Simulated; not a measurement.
System: AlNi.

Input

```
crystal:
  lattice:
    - [1.91930706, -1.95319015, 0.0]
    - [1.91930706, 1.95319015, 0.0]
    - [0.0, 0.0, 3.0994300413]
  atoms:
    - { symbol: Al, position: [0.0, 0.0, 0.0] }
    - { symbol: Ni, position: [0.5, 0.5, 0.5] }
basis:
  ecutwfc: 500
kpoints:
  mp_grid: { grid: [18, 18, 16] }
hamiltonian:
  xc: r2scan
scf:
  occupations: { method: gaussian, width: 0.15 }
output:
  forces: true
  stress: true
  eigenvalues: true
  write_density: true
  write_potential: true
  elf: true
  volumetric_format: npy
```

Launched as:

```sh
dft run input.yaml --threads 1 --pin off --max-ram 2560MiB --backend cpu --events-out ev --progress --plain --runs-dir out
```

Below, planes, directions and counts refer to the conventional cell (a = 3.84 Å, b = 3.91 Å, c = 3.10 Å, α = 90.00°, β = 90.00°, γ = 90.00°).

Space group Cmmm; a structure from a database of computed crystals, not necessarily the ambient phase; changed on purpose from its base cell (strain -0.0100 x Voigt [1, 0, 0, 0, 0, 0], atoms carried along); computed pressure about 3 GPa in this cell; computed without spin polarisation.

Method: DFT r2SCAN, scalar-relativistic, plane waves, PAW.

### What can the converged valence pseudo-density and electron localisation function tell about the bonding?

Al–Ni (2.47 Å): ρ at the midpoint is about 0.31 e/Å³; the ELF is about 0.40 at the midpoint.

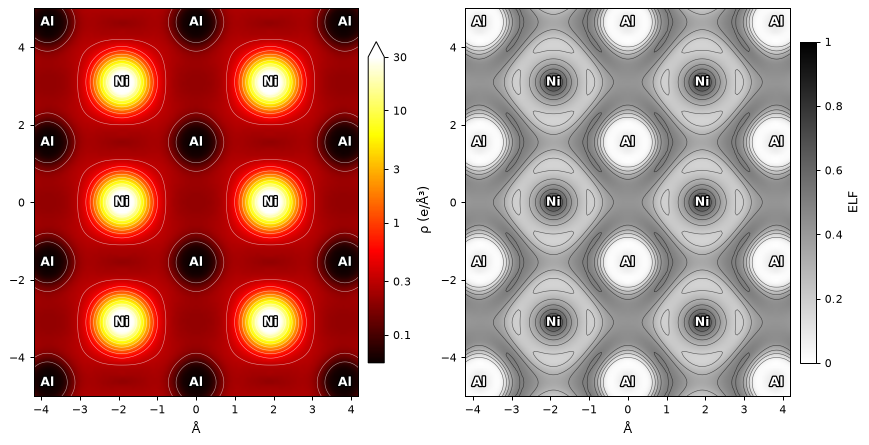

Computed valence pseudo-density and electron localisation function on the (010) plane of the conventional cell, in this order. 

Core electrons are frozen (PAW), and the valence fields are smoothed inside the atomic spheres.

The r2SCAN single point behind this (2 atoms in its input) took 79 s of wall time on one thread of Intel Xeon at 2.5 GHz (Skylake/Cascade Lake), with a peak memory of 0.63 GiB. The host was shared, and the program was a development build.
